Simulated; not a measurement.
```xyz
6
Lattice="3.1347 0.0000 0.0000 -1.5673 2.7147 0.0000 0.0000 0.0000 23.9376" Properties=species:S:1:pos:R:3 pbc="T T T"
S     0.0000    0.0000    4.5000
Mo    1.5673    0.9049    6.1093
S     0.0000    1.8098    7.7187
S    -0.2612    2.2622   10.9589
Mo   -0.2612    0.4525   12.5682
S     1.3061    1.3573   14.1775
```

Computed without spin polarisation; PAW files of the earlier set (soft_1).

Method: DFT PBE+D3(BJ), scalar-relativistic, plane waves, PAW.

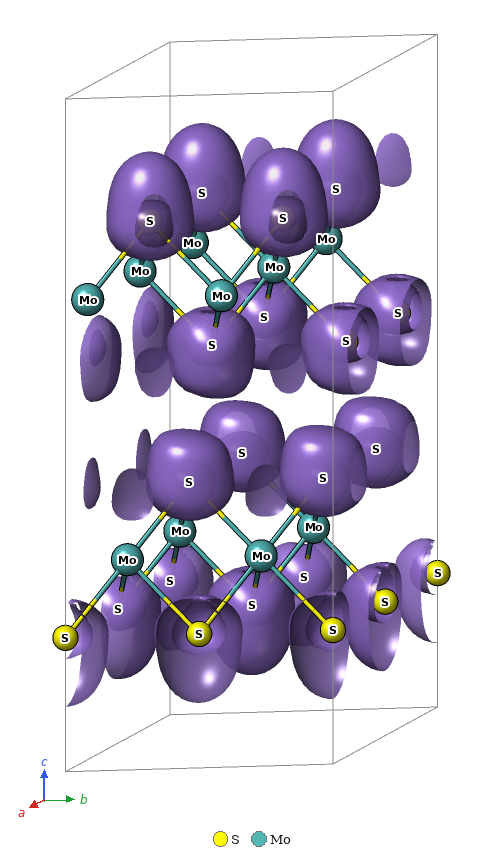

MoS2 (slab). Isosurface of the ELF at 0.75 (purple), seen slightly off an axis. Core shells and regions of very low density are left out. Sticks mark near contacts.

In a PAW calculation such maps are meaningful between the atoms, not at the nuclei.

**What do the ELF domains correspond to?**

The ELF exceeds this value in four regions wrapped around S (the valence shell of each), counted in one cell of 6 atoms. Counts are for one cell; the picture repeats the cell along the surface.

Values along some short contacts:
Mo–S (2.42 Å): the ELF peaks at about 0.85 in the valence shell of S, 0.8 Å from its nucleus, and is about 0.40 at the midpoint.

**Metal or insulator at this level of theory?**

It is gapless in this calculation (a metal or semimetal).

Timing: a run of the PBE+D3(BJ) single point behind this (6 atoms in its input) needed 54 s on 2 threads of Arm Neoverse N1, with a peak memory of 0.63 GiB. Command: `dft run input.yaml --threads 2 --pin off --max-ram 6144MiB --backend cpu --events-out ev --progress --plain --runs-dir out`. The host was shared, so the time is rough. The program was a development build.
